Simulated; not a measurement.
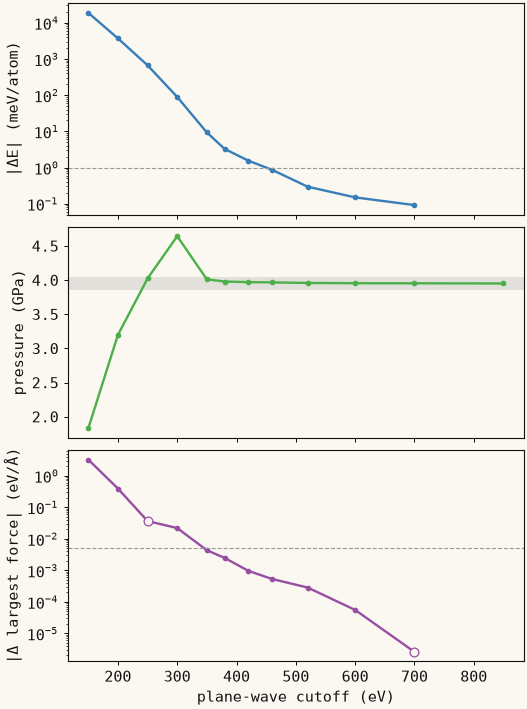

One cell, run at 12 values of the plane-wave cutoff (density cutoff scaled with it).
Al3Ru2 (I4/mmm, 5 atoms in the cell); DFT PBE, scalar-relativistic, plane waves, PAW; 16×16×16 k-mesh, Gaussian smearing of 0.1 eV.
ΔE is the free energy less its value at the largest setting, 850 eV.
Dashed lines or grey bands mark the tolerance: 1 meV/atom, 0.1 GPa and 0.005 eV/Å.
On logarithmic panels, open markers lie below the reference value and filled ones above.
The pressure holds the program's Pulay correction for the finite basis; without it, low cutoffs would be much further off.
Values: 150 eV, 200 eV, 250 eV, 300 eV, 350 eV, 380 eV, 420 eV, 460 eV, 520 eV, 600 eV, 700 eV and 850 eV.

What is enough for the free energy to 1 meV/atom?

The free energy is within 1 meV/atom of the largest setting's value from 460 eV on. It is off by 19000 meV/atom at 150 eV, 89 meV/atom at 300 eV and 1.5 meV/atom at 420 eV (always above it). The smaller bases give higher energies, which fall towards the limit as the basis grows.

And the pressure, to 0.1 GPa?

The pressure is within 0.1 GPa of the largest setting's value from 350 eV on. The agreement at 250 eV is by chance. It is 1.8 GPa at 150 eV, 4.0 GPa at 250 eV, 4.6 GPa at 300 eV and 4.0 GPa at 850 eV.

And the largest force, to 0.005 eV/Å?

The largest force is within 0.005 eV/Å of the largest setting's value from 350 eV on. It is off by 3.2 eV/Å at 150 eV, 0.036 eV/Å at 250 eV and 0.022 eV/Å at 300 eV.

Time and hardware: 12 timed runs behind this (PBE single point; inputs of 5 atoms) took 9.2 to 73 s of wall time each (median 24 s), on one thread of Arm Neoverse V1 or Intel Xeon at 2.7 GHz. Launch command: `dft run input.yaml --threads 1 --pin off --max-ram 2560MiB --backend cpu --events-out ev --progress --plain --runs-dir out`. The hosts were shared, so the times are rough. The program was a development build.
